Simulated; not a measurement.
# ZnSe: 5 runs along one coordinate

System: ZnSe (I-4m2, 2 atoms in the cell).
Method: DFT PBE, scalar-relativistic, plane waves, PAW, no spin polarisation.

The 5 runs differ only in the geometry, by a strain of the cell at fixed fractional positions. Against run 3, the strain is εxx = η and εyy = η. The structure derives from an entry of the Crystallography Open Database.

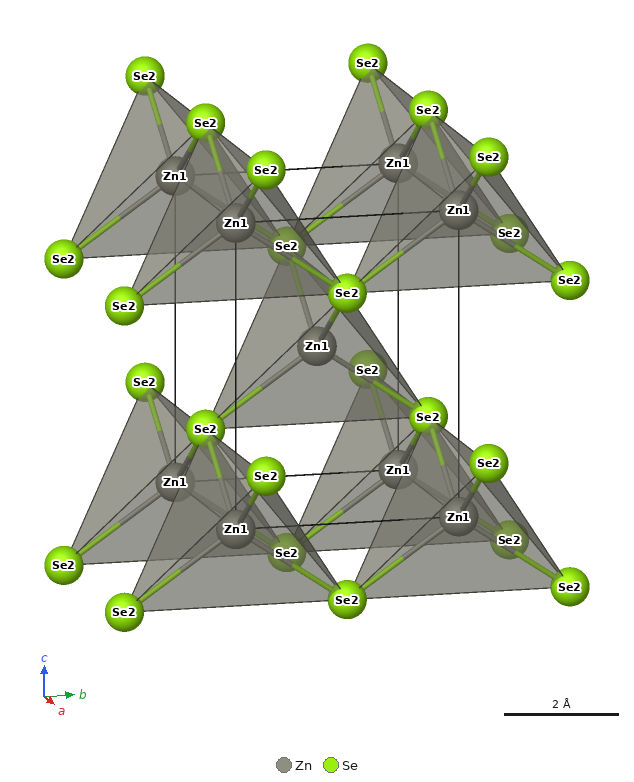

Figure 1. The structure of run 3 (polyhedral view of the cell 2 times as large as that of the calculation, set on its symmetry axes, seen slightly off an axis; polyhedra are completed across the faces of the cell; atoms are numbered from 1 in the order of the input). An atom can appear more than once, as a periodic image.

## Input of run 3
```yaml
crystal:
  lattice:
    - [0.0, 2.8659201403, 2.7512833347]
    - [2.8659201403, 0.0, 2.7512833347]
    - [2.8659201403, 2.8659201403, 0.0]
  atoms:
    - { symbol: Zn, position: [0.0, 0.0, 0.0] }
    - { symbol: Se, position: [0.75, 0.75, 0.75] }
basis:
  ecutwfc: 420
kpoints:
  mp_grid: { grid: [8, 8, 8] }
hamiltonian:
  xc: pbe
scf:
  occupations: { method: gaussian, width: 0.05 }
output:
  forces: true
  stress: true
  eigenvalues: true
```

Command:
```bash
dft run input.yaml --threads 2 --pin off --max-ram 5120MiB --backend cpu --events-out ev --progress --plain --runs-dir out
```

Lattice vectors (Å) and fractional positions of run 3:
```
   0.000000    2.865920    2.751283
   2.865920    0.000000    2.751283
   2.865920    2.865920    0.000000
Zn  0.000000  0.000000  0.000000
Se  0.750000  0.750000  0.750000
```

Run 2 differs from it as follows:
```diff
-    - [0.0, 2.8659201403, 2.7512833347]
-    - [2.8659201403, 0.0, 2.7512833347]
-    - [2.8659201403, 2.8659201403, 0.0]
+    - [0.0, 2.7512833347, 2.7512833347]
+    - [2.7512833347, 0.0, 2.7512833347]
+    - [2.7512833347, 2.7512833347, 0.0]
```

## Results, with one run withheld

| run | strain parameter η (%) | free energy per atom, from the lowest run given (meV) | pressure (GPa) | gap on the mesh (eV) |
| --- | --- | --- | --- | --- |
| 1 | −8.0000 | 207.62 | 18.84 | 1.96 |
| 2 | −4.0000 | ? | ? | ? |
| 3 | 0.0000 | 0.00 | 2.54 | 1.22 |
| 4 | 4.0000 | 6.12 | −2.03 | 0.83 |
| 5 | 8.0000 | 62.02 | −5.09 | 0.48 |

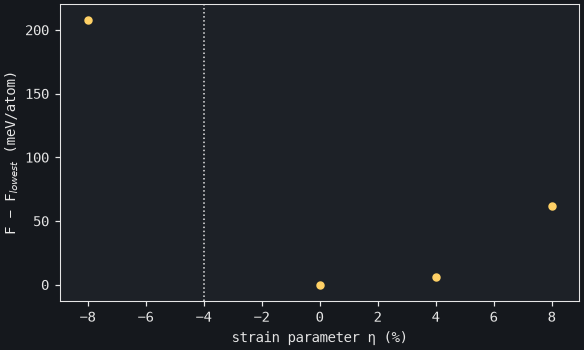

Figure 2. Free energy per atom of the runs given; the dotted line marks run 2.

What should run 2 give?

A quadratic polynomial in the coordinate, fitted to the 4 runs given, misses them by at most 5.13 meV per atom. With x = η − 1.0000, it reads F = −3.0367 − 4.8268 x + 2.0565 x² (meV per atom). At run 2 it gives 72.51 meV per atom, and the run itself gives 60.12. The fit has its minimum at η = 2.1735 %. The fit misses that run by 12.39 meV per atom. The gap on the mesh goes, without turning, from 1.96 eV in run 1 to 0.48 eV in run 5; run 2 has 1.65 eV. These are gaps of this functional on this mesh, which can miss the band edges; they aren't the measured gap.

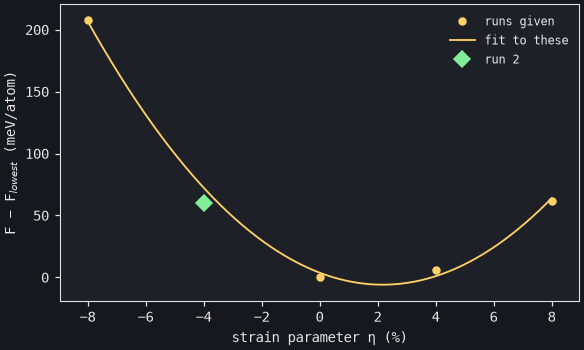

Figure 3. The fit and the withheld run.

## Output, shortened to warnings, some set-up lines, iterations and results (run 2)
```
Basis set: ecut = 420 eV, 869 PW (Γ), exchange–correlation on 54×54×54 points (8 copies of the dense FFT grid, shifted against one another)
Symmetry: 24 space group operations
k-points: 29 of 512 (time reversal used)
Initial density: superposition of atomic densities (neutral atoms: chi_scale 0, normalization atom), corrected by the library's trained network
[...]
SCF iter   1: F=—  HF=-8789.396467 eV  |F-HF|=—  |Δ(HF+E_count)|=         —  Δρ=7.26e-4  dr2=2.61e-4  ethr=1.77e-3  ⟨swp⟩=5.6  Hψ=2696  notcnv=0
SCF iter   2: F=—  HF=-8789.396344 eV  |F-HF|=—  |Δ(HF+E_count)|=   1.23e-4  Δρ=3.59e-4  dr2=2.94e-5  ethr=9.33e-7  ⟨swp⟩=2.1  Hψ=1188  notcnv=0
SCF iter   3: F=—  HF=-8789.396365 eV  |F-HF|=—  |Δ(HF+E_count)|=   2.11e-5  Δρ=1.56e-4  dr2=5.05e-6  ethr=1.05e-7  ⟨swp⟩=2.0  Hψ=929  notcnv=0
SCF iter   4: F=—  HF=-8789.396364 eV  |F-HF|=—  |Δ(HF+E_count)|=   1.28e-6  Δρ=6.98e-5  dr2=7.13e-7  ethr=1.80e-8  ⟨swp⟩=2.1  Hψ=765  notcnv=0
SCF iter   5: F=—  HF=-8789.396366 eV  |F-HF|=—  |Δ(HF+E_count)|=   1.39e-6  Δρ=2.38e-5  dr2=1.38e-7  ethr=2.54e-9  ⟨swp⟩=2.1  Hψ=949  notcnv=0
SCF iter   6: F=-8789.396366 eV  HF=-8789.396366 eV  |F-HF|=1.59e-8  |Δ(HF+E_count)|=   2.83e-7  Δρ=5.28e-6  dr2=4.80e-9  ethr=3.57e-10  ⟨swp⟩=5.8  Hψ=2501  notcnv=0
SCF 1 converged in 6 iterations: F = -8789.396366 eV  dr2 = 4.80e-9
SCF converged after 6 iterations
Free energy (F): -8789.396366 eV
Harris-Foulkes:  -8789.396366 eV  (|F-HF|=1.59e-8)
Internal energy: -8789.396366 eV  (E = F + TS)
E sigma→0 (E₀):  -8789.396366 eV
Fermi energy:    8.886799 eV
--- Per-component energies (eV) ---
  E_band       = -353.387539
  E_kinetic    = 252.453957
  E_local      = -4256.155789  (includes V_loc(G=0)·N_el)
  E_nonlocal   = 17.407837
  E_hartree    = 1980.388890
  E_xc         = -242.883541
  E_vxc        = -152.137248  (∫ρ·V_xc dr)
  E_paw        = -3738.057252  (= ΣΔE_a)
  E_vpaw       = -175.731775  (= ΣTr[D̂ρ^β])
  E_aug_tail   = -0.000932  (compensation charges beyond the density's cutoff)
  E_ewald      = -2802.549537
  E_smearing   = -0.000000  (= −TS)
  E_closure    = 0.000000  (closes the sum)
  Σ components = -8789.396366   (vs F -8789.396366, Δ=0.00e0)
--- Forces (eV/Å), atoms counted from 1 ---
  atom   1  Zn    -0.00000000    -0.00000000     0.00000000
  atom   2  Se     0.00000000     0.00000000     0.00000000
  max |Σ_I F_I| component: 1.39e-16 eV/Å
--- Stress (GPa, compression-positive) ---
        9.217736       0.000000      -0.000000
        0.000000       9.217736       0.000000
       -0.000000       0.000000       9.217736
  P = ⅓ Tr σ = 9.2177 GPa (92.177 kbar)
```

Cost: 5 timed runs behind this (PBE single point; inputs of 2 atoms) needed 1.1 to 2.4 s of wall time each (median 2.2 s), on 2 threads of Arm Neoverse V2. The hosts were shared with other jobs. The program was a development build.
